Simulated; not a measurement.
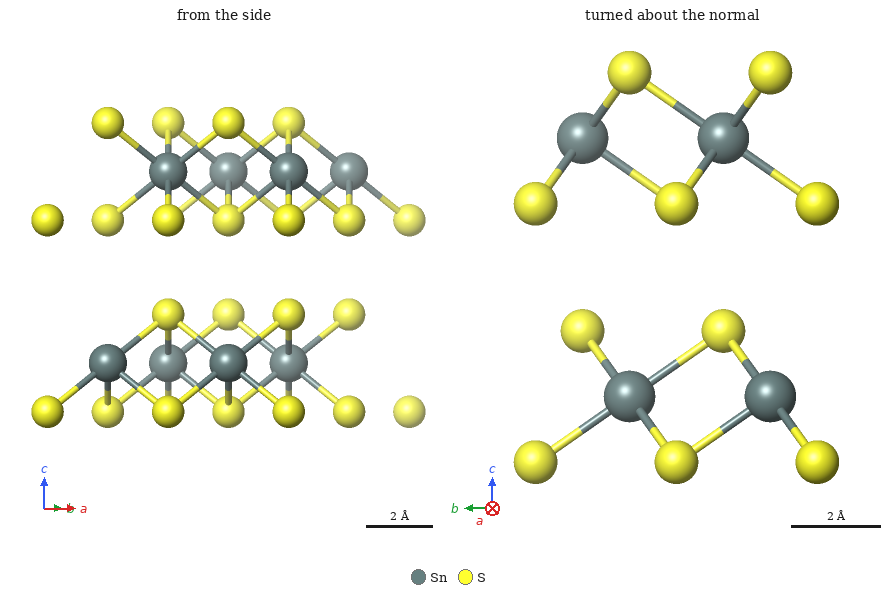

A ball-and-stick picture of a periodic slab, seen from the side and turned about the normal. The surface normal points up in side views; the vacuum is left out. 2×2 cells are drawn in the plane, with atoms at the edges repeated.

The cell holds 2 Sn, 4 S.

Which atoms form the outer planes?

The top face ends in S, the bottom face in S. The two faces are alike.

What is its extent along the surface normal?

About 9 Å from the lowest to the highest atom.

How are the atomic planes stacked?

Six planes: S / Sn / S / S / Sn / S.

The initial geometry was a structure listed in the Materials Project. The cell was then strained or its atoms displaced on purpose. It was the input of a calculation with the program.

The PBE+D3(BJ) single point behind this (6 atoms in its input) took 6.3 s of wall time on 2 threads of Intel Xeon Platinum 8488C (Sapphire Rapids), with a peak memory of 0.48 GiB. The host was shared, and the program was a development build.
